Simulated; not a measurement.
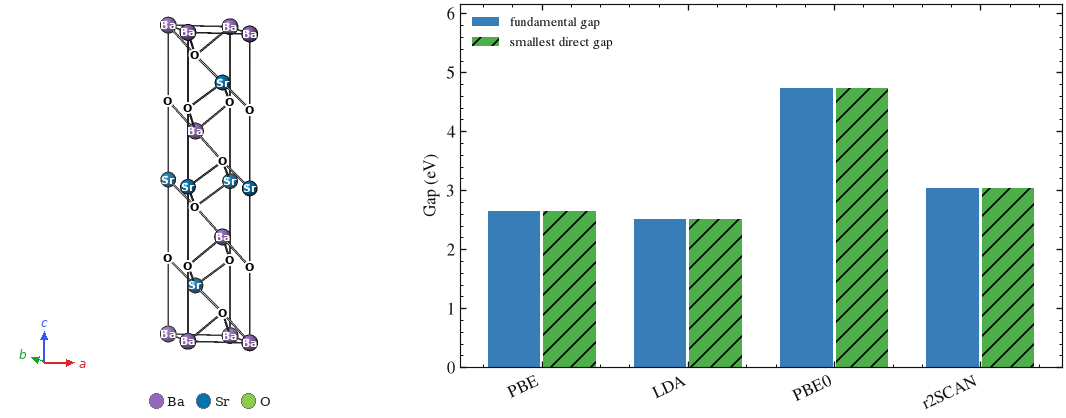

Gaps of BaSrO2, space group R-3m, 4 atoms in the cell, at several levels of theory on one cell (plane waves and PAW; edges over the mesh and the special points).

Question: How does the gap depend on the level, and does its kind change?

Answer: In rising order: LDA 2.51 eV, PBE 2.65 eV, r2SCAN 3.03 eV and PBE0 4.74 eV. It is direct at every level.

PAW datasets: the set soft_1.

Timing: 4 timed runs behind this (inputs of 4 atoms) took 9.1 s to 7.3 min of wall time each, on 2 threads of Arm Neoverse N1. The hosts were shared, and the program was a development build.
